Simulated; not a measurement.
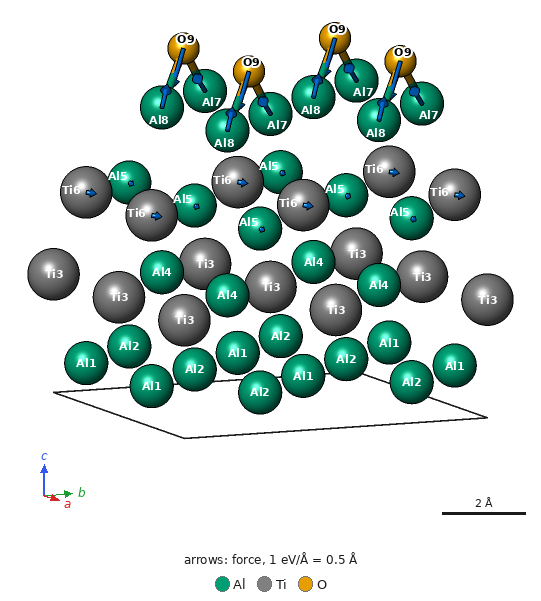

Starting geometry of a slab of composition Ti2Al6O (cut from the Cmmm phase) with the computed forces as blue arrows. A ball-and-stick model of the 2 × 2 repeat of the cell, outlined in the plane, without the vacuum, seen slightly off an axis.

Case: O put at a bridge Al-Al site. The slab is the (0 1 0) face of TiAl2 with O on it. 4 atoms are held fixed.

All numbers below come from DFT PBE, scalar-relativistic, plane waves, PAW.

Input file:
```yaml
crystal:
  lattice:
    - [3.9332707214, 0.0, 0.0]
    - [0.0, 4.0077470584, 0.0]
    - [0.0, 0.0, 25.0747359971]
  atoms:
    - { symbol: Al, position: [0.5, 0.0, 0.3389866199] }
    - { symbol: Al, position: [0.0, 0.5, 0.3389866199] }
    - { symbol: Ti, position: [0.0, 0.0, 0.4145827907] }
    - { symbol: Al, position: [0.5, 0.5, 0.4227658128] }
    - { symbol: Al, position: [0.0, 0.5, 0.4992135403] }
    - { symbol: Ti, position: [0.5, 0.0, 0.5058779293] }
    - { symbol: Al, position: [0.0, 0.0, 0.5836527764] }
    - { symbol: Al, position: [0.5, 0.5, 0.5838239292] }
    - { symbol: O, position: [0.25, 0.75, 0.6332760949] }
basis:
  ecutwfc: 420
kpoints:
  mp_grid: { grid: [7, 7, 1] }
hamiltonian:
  xc: pbe
scf:
  occupations: { method: gaussian, width: 0.1 }
output:
  forces: true
  eigenvalues: true
relax:
  adjacent_minimum: "off"
  f_tol: 0.03
  max_steps: 70
  constraints: [{ sites: [0, 1, 2, 3] }]
efield:
  axis: 3
  dipole_correction: true
  ramp_width: 0.04
```

Run as
```bash
dft run input.yaml --threads 1 --pin off --max-ram 2560MiB --backend cpu --events-out ev --progress --plain --runs-dir out
```

### What follows when this structure is relaxed?

It isn't relaxed: the largest force vector, on O9, is 2.13 eV/Å. The final displacements follow the starting forces only in part (cosine between the two patterns 0.40). The energy falls by 0.471 eV per cell of the calculation in 5 accepted moves (6 points after the start). Largest force component left free by the constraints: 2 eV/Å at the start, 0.022 eV/Å at the end. 1 step only repeated the SCF at the same geometry. The atom that moves furthest is O9 (0.73 Å at 77° to the normal (−c side)). Largest moves by element: O 0.73 Å, Al 0.21 Å, Ti 0.05 Å. The cell doesn't change. Near-neighbour distances that change, for instance: Ti6–Al8 2.799 → 2.702 Å, Al7–O9 1.876 → 1.788 Å, Al8–O9 1.873 → 1.787 Å, Ti6–Al8 (another image) 2.799 → 2.881 Å.

Limits of the set-up: the periodic images lie only 3.9 Å apart, so the values are limited by the cell's size.

Run time: the PBE relaxation behind this (9 atoms in its input) took 2.1 min of wall time on one thread of Intel Xeon 6975P-C (Granite Rapids), with a peak memory of 0.7 GiB. The host was shared, and the program was a development build.
